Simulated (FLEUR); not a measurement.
## Energy of Ca along an even scaling of the cell

System: Ca (P6₃/mmc, 2 atoms in the cell).
Method: Kohn-Sham DFT of a periodic cell, PBE, all-electron, no spin polarisation (FLEUR MaX-R8.1 (later development tree)).

The 7 runs differ only in the geometry, by an even scaling of the cell at fixed fractional positions. The structure derives from an entry of the Crystallography Open Database.

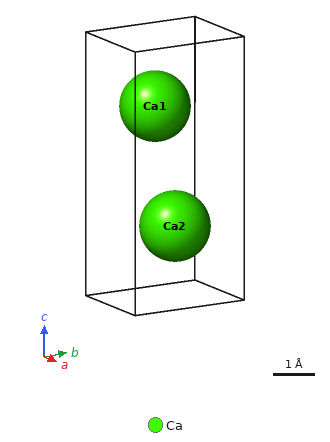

Figure 1. The structure of run 4 (spheres-only view of the cell of the calculation, seen slightly off an axis; atoms are numbered from 1 in the order of the input).

### Input of run 4
```
<?xml version="1.0" encoding="UTF-8" standalone="no"?>
<fleurInput fleurInputVersion="0.39">
   <comment>
      Ca                                                                                                  
   </comment>
   <calculationSetup>
      <cutoffs Kmax="4.1" Gmax="12.7" GmaxXC="12.7" numbands="0"/>
      <scfLoop itmax="60" minDistance="0.00001" maxIterBroyd="15" imix="Anderson" alpha="0.05" precondParam="0.0" spinf="2.0" sdNocoIR="T"/>
      <coreElectrons ctail="T" frcor="F" kcrel="0" coretail_lmax="0"/>
      <xcFunctional name="pbe" relativisticCorrections="F"/>
      <magnetism jspins="1"/>
      <soc l_soc="F" theta="0.0" phi="0.0" spav="F"/>
      <expertModes spex="0" secvar="F"/>
      <geometryOptimization l_f="T" forcealpha="1.0" forcemix="BFGS" epsdisp="0.0005" epsforce="0.0002"/>
      <ldaU l_linMix="F" mixParam="0.05" spinf="1.0"/>
   </calculationSetup>
   <cell>
      <bzIntegration valenceElectrons="20.0" mode="hist" fermiSmearingEnergy="0.00183747">
         <kPointListSelection listName="default-1"/>
         <!-- k-points included here -->
         <xi:include xmlns:xi="http://www.w3.org/2001/XInclude" href="kpts.xml"> </xi:include>
      </bzIntegration>
      <!-- symmetry operations included here -->
      <xi:include xmlns:xi="http://www.w3.org/2001/XInclude" href="sym.xml"> </xi:include>
      <bulkLattice scale="1.0">
         <bravaisMatrix>
            <row-1>    7.5211099759079998     0.0000000000000000     0.0000000000000000</row-1>
            <row-2>   -3.7605549879539999     6.5134723038645799     0.0000000000000000</row-2>
            <row-3>    0.0000000000000000     0.0000000000000000    12.3210143323919983</row-3>
         </bravaisMatrix>
      </bulkLattice>
   </cell>
   <atomSpecies>
      <species name="Calcium (Ca)" element="Ca" atomicNumber="20">
         <mtSphere radius="2.66" gridPoints="879" logIncrement="0.014"/>
         <atomicCutoffs lmax="11" lnonsphr="8"/>
         <electronConfig flipSpins="F">
            <coreConfig>(1s1/2) (2s1/2) (2p1/2) (2p3/2)</coreConfig>
            <valenceConfig>(3s1/2) (3p1/2) (3p3/2) (4s1/2)</valenceConfig>
         </electronConfig>
         <energyParameters s="4" p="3" d="3" f="4"/>
         <lo type="SCLO" l="0" n="3" eDeriv="0"/>
         <lo type="HELO" l="1" n="4" eDeriv="0"/>
         <lo type="HELO" l="1" n="4" eDeriv="1"/>
         <lo type="SCLO" l="2" n="3" eDeriv="2"/>
         <lo type="SCLO" l="3" n="4" eDeriv="2"/>
      </species>
   </atomSpecies>
   <atomGroups>
      <atomGroup species="Calcium (Ca)">
         <relPos label="                   1">-1.000/3.000 1.000/3.000 -1.000/4.000</relPos>
         <relPos label="                   2">1.000/3.000 -1.000/3.000 1.000/4.000</relPos>
         <force calculate="T" relaxXYZ="TTT"/>
      </atomGroup>
   </atomGroups>
   <output dos="F" band="F" slice="F">
      <checks vchk="F" cdinf="F"/>
      <bandDOS minEnergy="-.5*Htr" maxEnergy="0.5*Htr" sigma="0.015" storeEVData="T"/>
      <vacuumDOS vacdos="F" integ="F" star="F" nstars="0" locx1="0.0" locy1="0.0" locx2="0.0" locy2="0.0" nstm="0" tworkf="0.0"/>
      <unfoldingBand unfoldBand="F" supercellX="1" supercellY="1" supercellZ="1"/>
      <plotting iplot="0" polar="F">
         <plot TwoD="T" vec1="  1.0  0.0  0.0" vec2="  0.0  1.0  0.0" vec3="  0.0  0.0  1.0" zero="  0.0  0.0  0.0" file="plot"/>
      </plotting>
      <chargeDensitySlicing numkpt="0" minEigenval="0.0" maxEigenval="0.0" nnne="0" pallst="F"/>
      <specialOutput eonly="F"/>
      <moessbauerParams electricFieldGradient="T" isomerShift="T" coreHyperfine="T" valenceHyperfine="T"/>
      <magneticCircularDichroism mcd="F" energyLo="-10.0" energyUp="0.0"/>
   </output>
  <!-- We include the file relax.xml here to enable relaxations (see documentation) -->
  <xi:include xmlns:xi="http://www.w3.org/2001/XInclude" href="relax.xml"> <xi:fallback/> </xi:include>
</fleurInput>
```

Command:
```bash
inpgen -f crystal.txt -profile fastHighL; fleur_MPI
```

Run 6 has the same physical settings and fractional positions; its lattice vectors (Å) are:
```
   4.032374    0.000000    0.000000
  -2.016187    3.492139    0.000000
   0.000000    0.000000    6.605799
```

### Results, with one run withheld

```tsv
run	volume per atom (Å³)	free energy per atom, from the lowest run given (meV)
1	42.038	0.00
2	42.932	0.15
3	43.827	2.24
4	44.721	6.12
5	45.616	11.63
6	46.510	?
7	47.405	26.94
```

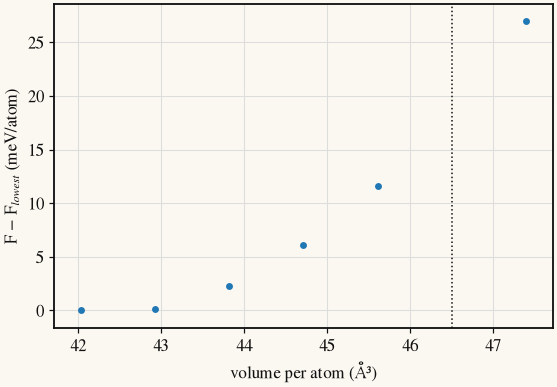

Figure 2. Free energy per atom of the runs given; the dotted line marks run 6.

Estimate the energy of run 6 from the others.

A cubic polynomial in V^(−2/3) (the Birch–Murnaghan form), fitted to the 6 runs given, misses them by at most 0.01 meV per atom. With x = V^(−2/3) − 0.07979 Å⁻², it reads F = 4.3919 − 3790.6 x + 7.9085e+05 x² − 2.6791e+06 x³ (meV per atom). At run 6 it gives 18.61 meV per atom, and the run itself gives 18.61. The fit has its minimum at 42.419 Å³ per atom, where V d²F/dV² gives 17.5 GPa. Cell shape and fractional positions are held, so this is the stiffness under even scaling; the relaxed bulk modulus wasn't computed.

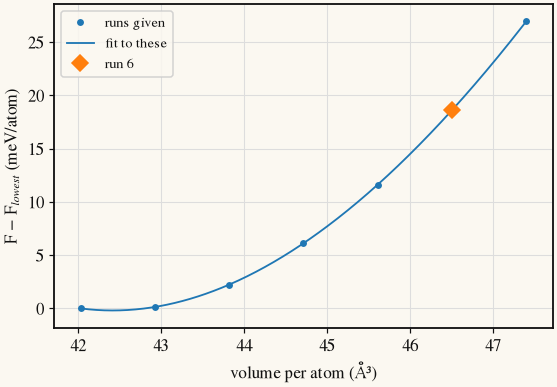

Figure 3. The fit and the withheld run.

### Output (run 6)
```
Welcome to FLEUR        (www.flapw.de)
      MaX-Release 8.1          (www.max-centre.eu)

 ========== k-point set info ==========
 Selected k-point list: default-1
 k-point list type: mesh
 8 x 8 x 4
 Number of k points: 30

 ------------Calculation Setup---------------------------
 Number of MPI-tasks      :            1
 Number of PE/node        :            1
 Number of OMP-threads    :            1
 Most efficient MPI parallelization for:
           1           2           3           5           6          10          15          30
 Additional eigenvalue parallelization possible
 Number of basis functions:          820
 Approximate size of matrices (H+S) per k-point:         0.010 GB
 --------------------------------------------------------

 Iteration:     1   Distance:       1.74110684 me/bohr^3

 Iteration:     2   Distance:       1.64852516 me/bohr^3

 Iteration:     3   Distance:       0.53230916 me/bohr^3

 Iteration:     4   Distance:       0.18415589 me/bohr^3

 Iteration:     5   Distance:       0.10195948 me/bohr^3

 Iteration:     6   Distance:       0.00553780 me/bohr^3

 Iteration:     7   Distance:       0.00532728 me/bohr^3

 Iteration:     8   Distance:       0.00049265 me/bohr^3

 Iteration:     9   Distance:       0.00034288 me/bohr^3

 Iteration:    10   Distance:       0.00002847 me/bohr^3

 Iteration:    11   Distance:       0.00000344 me/bohr^3

 ********************************************************************
 Run finished successfully
 Stop message:
   all done
 ********************************************************************
```

Wall times with 2 atoms in the input: PBE equation of state (6 runs), 34 to 44 s each; PBE single point, 52 s. They ran on one thread of Intel Xeon Platinum 8559C (Emerald Rapids). The times give a sense of scale, and aren't a controlled comparison. The hosts were shared with other jobs.
